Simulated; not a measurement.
## What a change does: single-point calculation on SiC

System: SiC (F-43m, 2 atoms in the cell).
Method of run A: Kohn-Sham DFT of a periodic cell, PBE with D3(BJ), built-in PAW, no spin polarisation.

The structure derives from an entry of the Crystallography Open Database. Text and figures count atoms from 1; the logs count them from 0 in places.

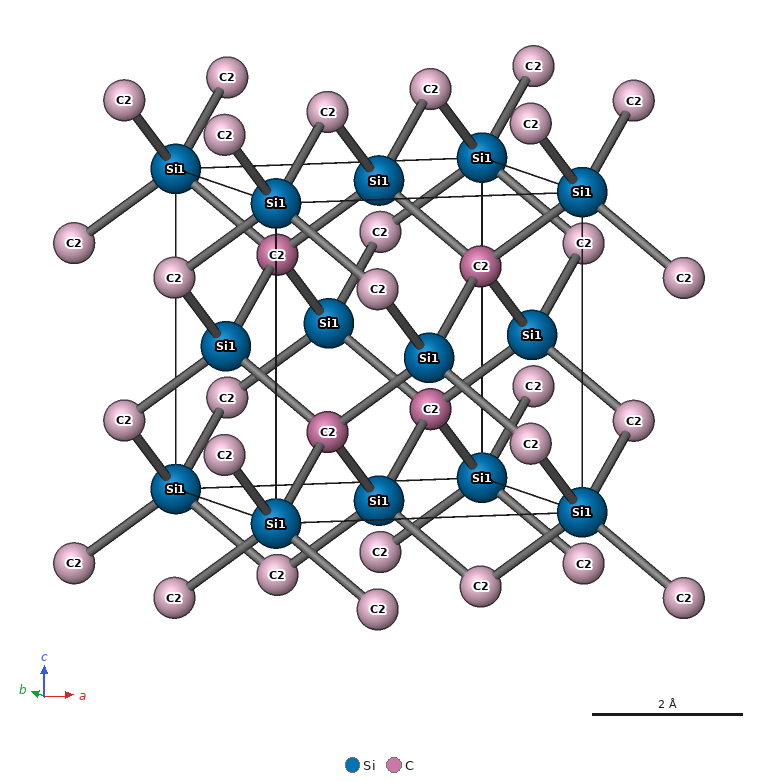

**Figure 1.** The structure (ball-and-stick view of the cell 4 times as large as that of the calculation, set on its symmetry axes, seen slightly off an axis; neighbours outside the cell are drawn fainter; atoms are numbered from 1 in the order of the input). Near neighbours in the crystal (not all of them lie inside the picture): Si has 4 C at 1.86 Å; C has 4 Si at 1.86 Å.

The input, run A:
```yaml
crystal:
  lattice:
    - [0.0, 2.149550444, 2.149550444]
    - [2.149550444, 0.0, 2.149550444]
    - [2.149550444, 2.149550444, 0.0]
  atoms:
    - { symbol: Si, position: [0.0, 0.0, 0.0] }
    - { symbol: C, position: [0.75, 0.75, 0.75] }
hamiltonian:
  xc: pbe
  pseudopotentials: { kind: paw }
  dispersion: d3bj
kpoints:
  mp_grid: { grid: [10, 10, 10] }
scf:
  occupations: { method: fermi_dirac, width: 0.05 }
output:
  forces: true
  stress: true
  eigenvalues: true
  write_density: true
  write_potential: true
  elf: true
  volumetric_format: npy
```

Launched with:
```bash
dft run input.yaml --threads 2 --pin off --max-ram 5120MiB --backend cpu --events-out ev --progress --plain --runs-dir out
```

Hardware: 2 threads of Intel Xeon @ 2.60GHz (Ice Lake), 24 GiB of memory available, shared host.

Output, shortened to warnings, some set-up lines, iterations and results (run A):
```
Basis set: ecut = 420 eV, 387 PW (Γ), exchange–correlation on 48×48×48 points (8 copies of the dense FFT grid, shifted against one another)
Symmetry: 24 space group operations
k-points: 47 of 1000 (time reversal used)
Initial density: superposition of atomic densities (neutral atoms: chi_scale 0, normalization atom), corrected by the library's trained network
[...]
SCF iter   1: F=—  HF=-887.742601 eV  |F-HF|=—  |Δ(HF+E_count)|=         —  Δρ=1.93e-3  dr2=6.57e-4  ethr=1.77e-3  ⟨swp⟩=5.6  Hψ=3081  notcnv=0
SCF iter   2: F=—  HF=-887.742647 eV  |F-HF|=—  |Δ(HF+E_count)|=   4.58e-5  Δρ=7.44e-4  dr2=5.67e-5  ethr=8.21e-6  ⟨swp⟩=2.1  Hψ=879  notcnv=0
SCF iter   3: F=—  HF=-887.742675 eV  |F-HF|=—  |Δ(HF+E_count)|=   2.81e-5  Δρ=3.54e-4  dr2=5.76e-6  ethr=7.09e-7  ⟨swp⟩=2.7  Hψ=561  notcnv=0
SCF iter   4: F=—  HF=-887.742699 eV  |F-HF|=—  |Δ(HF+E_count)|=   2.39e-5  Δρ=4.06e-5  dr2=2.58e-7  ethr=7.19e-8  ⟨swp⟩=2.1  Hψ=550  notcnv=0
SCF iter   5: F=-887.742699 eV  HF=-887.742699 eV  |F-HF|=1.58e-9  |Δ(HF+E_count)|=   1.33e-7  Δρ=2.73e-6  dr2=5.25e-10  ethr=3.23e-9  ⟨swp⟩=2.2  Hψ=553  notcnv=0
SCF iter   6: F=-887.742699 eV  HF=-887.742699 eV  |F-HF|=3.15e-11  |Δ(HF+E_count)|=   1.63e-9  Δρ=3.65e-7  dr2=1.04e-11  ethr=6.56e-12  ⟨swp⟩=4.3  Hψ=1686  notcnv=0
SCF 1 converged in 6 iterations: F = -887.742699 eV  dr2 = 1.04e-11
SCF converged after 6 iterations
Free energy (F): -887.742699 eV
Harris-Foulkes:  -887.742699 eV  (|F-HF|=3.15e-11)
Internal energy: -887.742699 eV  (E = F + TS)
E sigma→0 (E₀):  -887.742699 eV
Entropy (-TS):   -0.000000 eV (-0.000 meV/atom)
Fermi energy:    10.682211 eV
--- Per-component energies (eV) ---
  E_band       = 32.012507
  E_kinetic    = 137.982606
  E_local      = -101.932825  (includes V_loc(G=0)·N_el)
  E_nonlocal   = 52.392802
  E_hartree    = 31.661600
  E_xc         = -106.245493
  E_vxc        = -110.334503  (∫ρ·V_xc dr)
  E_paw        = -612.288510  (= ΣΔE_a)
  E_vpaw       = -9.418801  (= ΣTr[D̂ρ^β])
  E_aug_tail   = 0.000013  (compensation charges beyond the density's cutoff)
  E_ewald      = -288.685413
  E_disp       = -0.627480  (pairwise vdW)
  E_smearing   = -0.000000  (= −TS)
  E_closure    = 0.000000  (closes the sum)
  Σ components = -887.742699   (vs F -887.742699, Δ=0.00e0)
--- Forces (eV/Å), atoms counted from 1 ---
  atom   1  Si    -0.00000000     0.00000000     0.00000000
  atom   2  C      0.00000000    -0.00000000     0.00000000
  max |Σ_I F_I| component: 1.11e-16 eV/Å
--- Stress (GPa, compression-positive) ---
        8.151222       0.000000      -0.000000
       -0.000000       8.151222       0.000000
       -0.000000       0.000000       8.151222
  P = ⅓ Tr σ = 8.1512 GPa (81.512 kbar)
```

The input of run B differs as follows (lines with − go, lines with + come):
```diff
-  pseudopotentials: { kind: paw }
-  dispersion: d3bj
+  pseudopotentials: { kind: nc }
-  write_density: true
-  write_potential: true
-  elf: true
-  volumetric_format: npy
```

How does run B compare with run A?

The total energies belong to different models, so their difference says nothing on which is more stable or more accurate. The pressure goes from 8.15 to 13.36 GPa. The SCF takes 7 iterations against 6. The default cutoff goes from 420 to 1115.7 eV with the change. The plane waves at Γ go from 387 to 1687. The two runs start from different initial densities, which also moves the count.

Output, shortened to warnings, some set-up lines, iterations and results (run B):
```
Basis set: ecut = 1115.666836 eV, 1687 PW (Γ), exchange–correlation on 72×72×72 points (8 copies of the dense FFT grid, shifted against one another)
Symmetry: 24 space group operations
k-points: 47 of 1000 (time reversal used)
Initial density: superposition of atomic densities (chi_scale 0.1, normalization cell, long waves kept (reshape's long-wave potential 0.00 eV rms))
[...]
SCF iter   1: F=—  HF=-281.160231 eV  |F-HF|=—  |Δ(HF+E_count)|=         —  Δρ=1.50e-1  dr2=5.24e0  ethr=3.10e-3  ⟨swp⟩=6.4  Hψ=3463  notcnv=0
SCF iter   2: F=—  HF=-279.576312 eV  |F-HF|=—  |Δ(HF+E_count)|=    1.58e0  Δρ=4.83e-2  dr2=2.74e-1  ethr=3.10e-3  ⟨swp⟩=3.6  Hψ=1368  notcnv=0
SCF iter   3: F=—  HF=-279.515268 eV  |F-HF|=—  |Δ(HF+E_count)|=   6.10e-2  Δρ=1.97e-2  dr2=3.85e-2  ethr=3.10e-3  ⟨swp⟩=2.9  Hψ=809  notcnv=0
SCF iter   4: F=—  HF=-279.513898 eV  |F-HF|=—  |Δ(HF+E_count)|=   1.37e-3  Δρ=1.25e-3  dr2=2.06e-4  ethr=4.82e-4  ⟨swp⟩=2.0  Hψ=564  notcnv=0
SCF iter   5: F=—  HF=-279.513987 eV  |F-HF|=—  |Δ(HF+E_count)|=   8.91e-5  Δρ=2.22e-4  dr2=3.37e-6  ethr=2.58e-6  ⟨swp⟩=2.2  Hψ=557  notcnv=0
SCF iter   6: F=—  HF=-279.513992 eV  |F-HF|=—  |Δ(HF+E_count)|=   4.66e-6  Δρ=2.93e-5  dr2=9.97e-8  ethr=1.25e-9  ⟨swp⟩=8.0  Hψ=2391  notcnv=0
SCF iter   7: F=-279.513992 eV  HF=-279.513992 eV  |F-HF|=6.58e-10  |Δ(HF+E_count)|=   1.47e-8  Δρ=4.37e-6  dr2=2.03e-9  ethr=1.25e-9  ⟨swp⟩=3.0  Hψ=1435  notcnv=0
SCF 1 converged in 7 iterations: F = -279.513992 eV  dr2 = 2.03e-9
SCF converged after 7 iterations
Free energy (F): -279.513992 eV
Harris-Foulkes:  -279.513992 eV  (|F-HF|=6.58e-10)
Internal energy: -279.513992 eV  (E = F + TS)
E sigma→0 (E₀):  -279.513992 eV
Entropy (-TS):   -0.000000 eV (-0.000 meV/atom)
Fermi energy:    10.697237 eV
--- Per-component energies (eV) ---
  E_band       = 32.105895
  E_kinetic    = 163.722275
  E_local      = -102.783284  (includes V_loc(G=0)·N_el)
  E_nonlocal   = 20.547696
  E_hartree    = 31.431315
  E_xc         = -103.746582
  E_vxc        = -112.243060  (∫ρ·V_xc dr)
  E_ewald      = -288.685413
  E_smearing   = -0.000000  (= −TS)
  E_closure    = 0.000000  (closes the sum)
  Σ components = -279.513992   (vs F -279.513992, Δ=0.00e0)
--- Forces (eV/Å), atoms counted from 1 ---
  atom   1  Si    -0.00000000     0.00000000     0.00000000
  atom   2  C      0.00000000     0.00000000     0.00000000
  max |Σ_I F_I| component: 2.22e-16 eV/Å
--- Stress (GPa, compression-positive) ---
       13.362914      -0.000000      -0.000000
        0.000000      13.362914       0.000000
       -0.000000       0.000000      13.362914
  P = ⅓ Tr σ = 13.3629 GPa (133.629 kbar)
```

The two runs side by side:

```tsv
quantity	run A	run B
outcome	converged	converged
free energy per atom (eV)	−443.8713	−139.7570
gap on the mesh (eV)	1.32	1.31
pressure (GPa)	8.15	13.36
largest force (eV/Å)	0.000	0.000
SCF iterations	6	7
irreducible k-points	47	47
plane waves at Γ	387	1687
wall time (shared host)	2.5 s	1.4 s
```

For run A: The cell is under a pressure of 8.2 GPa at this level, so it is not at its volume of zero pressure. For run B: The cell is under a pressure of 13.4 GPa at this level, so it is not at its volume of zero pressure.
